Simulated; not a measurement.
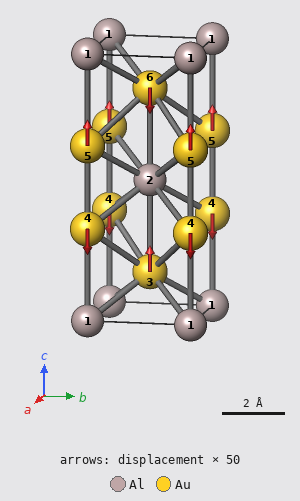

This is a relaxation of a crystal of AlAu$_{2}$ (set up in I4/mmm). The starting structure is drawn; red arrows show the displacements (the part carried along by the change of the cell is left out), magnified 50 times.

The picture is a ball-and-stick view of the cell of the calculation, seen slightly off an axis.

Case: biaxial strain in the a-b plane of +1.5 %; c and atoms relaxed.

These are results of DFT PBE, scalar-relativistic, plane waves, PAW, not measurements. (plane-wave cutoff 420 eV; k-point mesh 10 × 10 × 4; occupations gaussian; smearing width 0.1 eV; no spin polarisation; cell relaxed at fixed a, b, gamma; force threshold 0.008 eV/Å; at most 40 steps)

> Which element moves most?

Gold: up to 0.017 Å, against 0.000 Å for aluminium.

> What happened in the run?

The largest moves relative to the cell, 0.017 Å, are those of Au3, Au4, Au5 and Au6. Au3 goes along +c. Al stays in place. Cell: a = b unchanged at 3.420 Å, c 8.826 → 8.727 Å (−1.1 %). Volume −1.1 %. Near-neighbour distances that change, for instance: Al1–Au4 3.038 → 2.986 Å, Au3–Au4 2.934 → 2.904 Å, Au3–Au6 2.751 → 2.755 Å. The space group stays I4/mmm (No. 139). After 2 accepted moves (3 points after the start) the energy has fallen by 1.8 meV per atom. The largest force component goes from 0.16 to 0.0039 eV/Å. Pressure: −2.22 GPa at the start and −0.84 GPa at the end. The SCF was repeated once at an unchanged geometry on a basis and grid sized afresh for the cell, which shifted the energy by 0.1 meV per atom at most.

Run time: the PBE cell relaxation behind this (6 atoms in its input) took 51 s on one thread (processor not recorded). Launch command: `dft run input.yaml --threads 1 --pin off --max-ram 1331MiB --backend cpu --events-out ev --progress --plain --runs-dir out`. The program was a development build.
